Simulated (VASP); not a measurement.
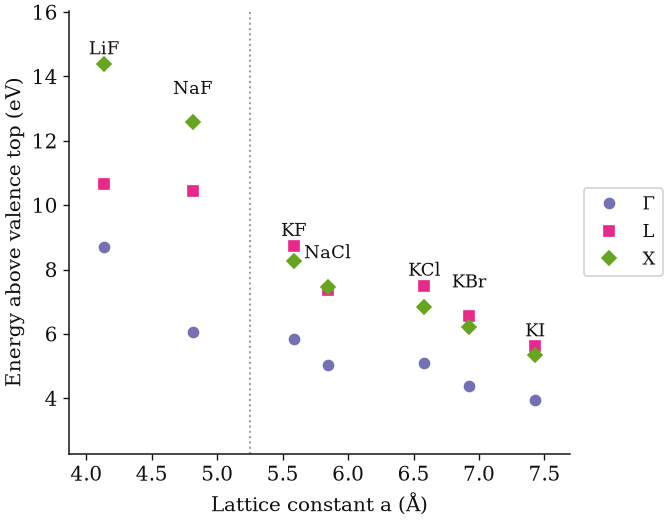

Lowest conduction level at each named k point, counted from the valence-band top at Γ, for eight rocksalt crystals against the lattice constant, each in the cell that this method relaxed. All by VASP with RPBE, without spin-orbit coupling, no moments; potentials: VASP PAW PBE potentials, release 64 (Li_sv, F) (LiF); VASP PAW PBE potentials, release 64 (Na_pv, F) (NaF); VASP PAW PBE potentials, release 64 (Li_sv, Cl) (LiCl); VASP PAW PBE potentials, release 64 (K_sv, F) (KF); VASP PAW PBE potentials, release 64 (Na_pv, Cl) (NaCl); VASP PAW PBE potentials, release 64 (K_sv, Cl) (KCl); VASP PAW PBE potentials, release 64 (K_sv, Br) (KBr); VASP PAW PBE potentials, release 64 (K_sv, I) (KI).

| compound | a (Å) | k mesh | Γ (eV) | L (eV) | X (eV) |
| --- | --- | --- | --- | --- | --- |
| LiF | 4.134 | 10×10×10 | 8.70 | 10.66 | 14.38 |
| NaF | 4.811 | 8×8×8 | 6.04 | 10.43 | 12.58 |
| KF | 5.583 | 8×8×8 | 5.83 | 8.73 | 8.26 |
| NaCl | 5.843 | 8×8×8 | 5.05 | 7.37 | 7.47 |
| KCl | 6.583 | 6×6×6 | 5.08 | 7.50 | 6.85 |
| KBr | 6.926 | 8×8×8 | 4.39 | 6.56 | 6.22 |
| KI | 7.429 | 8×8×8 | 3.94 | 5.61 | 5.35 |

LiCl (a = 5.249 Å, dotted line) is left out. Estimate its value at Γ.

Answer. A straight line through the other values at Γ gives 6.38 eV. The run gives 6.23 eV at Γ, 6.92 eV at L and 7.91 eV at X, so the line is within 0.15 eV, though it misses the compounds that it was fitted to by up to 0.96 eV.

With the valence top at Γ, which of these have their lowest conduction level there too?

Answer. LiF, NaF, LiCl, KF, NaCl, KCl, KBr and KI (direct among these points).

The PAW data sets were made with another functional. LDA, GGA and most meta-GGA functionals understate gaps. The cell was derived from a database entry in an earlier step, so it needn't be the measured one. Spin-orbit coupling is left out, which matters for I and Br. KF and KCl: the volume moved by over fifteen percent on relaxing.

Run times: 8 timed runs behind this (RPBE cell relaxation; inputs of 2 atoms) needed 22 to 72 s of wall time each (median 44 s), on one MPI rank of various AMD EPYC and Intel Xeon processors. Launch command: `mpirun -np 1 vasp_std > vasp.out`. The hosts were shared with other jobs, which can slow a run.
